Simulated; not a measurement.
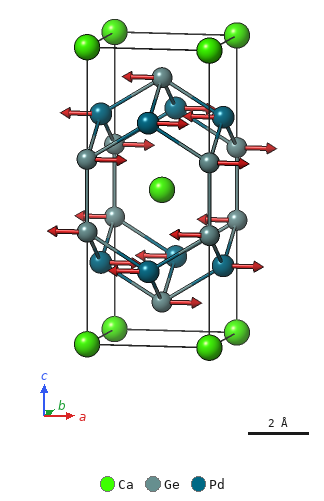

One vibrational mode of crystalline CaGe$_{2}$Pd$_{2}$ at the zone centre. The red arrows give the relative displacements of the atoms. A ball-and-stick model of the conventional cell (2 times the calculation's cell), seen slightly off an axis. Lengths and directions refer to the drawn axes. Only the shorter bonds are drawn.

Theory: DFT LDA, scalar-relativistic, plane waves, PAW.

The input:
```yaml
crystal:
  lattice:
    - [-2.1045727857, 2.1045727857, 5.0263388215]
    - [2.1045727857, -2.1045727857, 5.0263388215]
    - [2.1045727857, 2.1045727857, -5.0263388215]
  atoms:
    - { symbol: Ca, position: [0.0, 0.0, 0.0] }
    - { symbol: Ge, position: [0.3775414504, 0.3775414504, 0.0] }
    - { symbol: Ge, position: [0.6224585496, 0.6224585496, 0.0] }
    - { symbol: Pd, position: [0.75, 0.25, 0.5] }
    - { symbol: Pd, position: [0.25, 0.75, 0.5] }
basis:
  ecutwfc: 420
kpoints:
  mp_grid: { grid: [12, 12, 12] }
hamiltonian:
  xc: lda
scf:
  occupations: { method: fermi_dirac, width: 0.15 }
output:
  eigenvalues: true
phonons:
  method: dfpt
  eigenvectors: true
```

Run as
```bash
dft run input.yaml --threads 2 --pin off --max-ram 6144MiB --backend cpu --events-out ev --progress --plain --runs-dir out
```

The frequencies depend somewhat on the k-mesh and the smearing.

Question: What mode is this, and where does it lie in the spectrum?

Answer: This is the E_g mode (doubly degenerate; one member of the set is drawn) at 10.1 meV, the lowest optical level, Raman-active by symmetry. The Ca atoms stay at rest; atoms of one kind move against one another, with no net shift of any sublattice; the kinetic energy is shared as Pd 59 %, Ge 41 %.

Timing: the LDA phonon run behind this needed 4.6 min of wall time on 2 threads of Intel Xeon 6975P-C (Granite Rapids), with a peak memory of 3.3 GiB. The host was shared, so the time is rough. The program was a development build.
